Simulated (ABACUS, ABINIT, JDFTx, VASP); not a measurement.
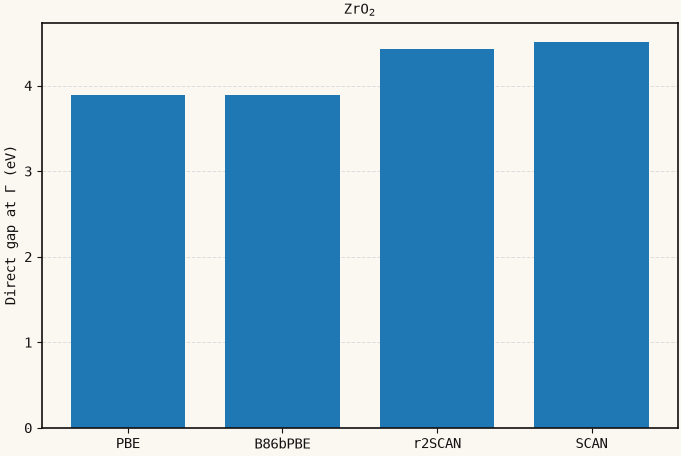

Direct gap at Γ, by several methods on one cell of fluorite-type ZrO₂, space group Fm-3m, 3 atoms in the primitive cell; cubic a = 5.090 Å. All runs are without spin-orbit coupling and carry no moments. The smallest gap is indirect or lies off these points.

| method | program | Γ (eV) |
| --- | --- | --- |
| PBE | ABINIT | 3.89 |
| B86bPBE | ABACUS | 3.89 |
| r2SCAN | ABINIT | 4.43 |
| SCAN | JDFTx | 4.51 |

Estimate the G0W0@PBE values. It was run as: PBE, VASP PAW PBE potentials, release 64 (Zr_sv_GW, O_GW), 5×5×5 k mesh, 500 eV cutoff, Gaussian smearing of 0.01 eV (VASP 6.6.1), G0W0 with cutoff of the response function 100 eV, frequency points 64, empty bands 43 and GW iterations 1.

Answer. It starts from PBE, whose row gives 3.89 eV at Γ in another program. G0W0@PBE gives 5.34 eV at Γ, which is +1.45 eV from PBE at Γ.

How do the methods rank at Γ?

Answer. From low to high: PBE 3.89, B86bPBE 3.89, r2SCAN 4.43, SCAN 4.51, G0W0@PBE 5.34 eV. Too close to rank are PBE against B86bPBE (different programs, potentials, meshes and cutoffs) and r2SCAN against SCAN (different programs, potentials, meshes and cutoffs).

Settings. PBE: JTH PAW PBE v2.0, 12×12×12 k mesh, 626 eV cutoff, Fermi-Dirac smearing of 0.05 eV (ABINIT 10.8.3 (patched build)). B86bPBE: SPMS ONCV 1.0 PBE, 7×7×7 k mesh, 1143 eV cutoff, Fermi-Dirac smearing of 0.05 eV (ABACUS 3.10.1). r2SCAN: JTH PAW PBE v2.0, 9×9×9 k mesh, 762 eV cutoff, Fermi-Dirac smearing of 0.05 eV (ABINIT 10.8.3 (patched build)). SCAN: SG15-PBE-1.2, 7×7×7 k mesh, 1088 eV cutoff, Fermi-Dirac smearing of 0.05 eV (JDFTx).

These are five of the 23 methods that were run on this cell. The runs come from different programs and meshes, which adds differences of its own. The usual form of ZrO2 is monoclinic (baddeleyite). LDA, GGA and most meta-GGA functionals understate gaps. B86bPBE and SCAN: the potentials were made for another functional. r2SCAN: the PAW data sets were made with another functional. G0W0@PBE: the k mesh is coarse, so the values aren't converged. G0W0@PBE: bands, screening cutoff and mesh are small and nothing is extrapolated, so the quasiparticle values aren't converged. Over all k points computed the smallest gap is 3.35 eV in PBE (mesh alone), 3.45 eV in B86bPBE (mesh alone), 3.88 eV in r2SCAN, 4.04 eV in SCAN (mesh alone) and 4.93 eV in G0W0@PBE (mesh alone), and a mesh with an odd division can miss a smaller one. The GW values are at finite bands, cutoffs and mesh, short of the basis limit.

Wall time of the runs with 3 atoms in the input: PBE single point in ABINIT, 36 s on one thread; r2SCAN band structure in ABINIT, 4.7 min on one thread. The hosts were shared with other jobs, which can slow a run.
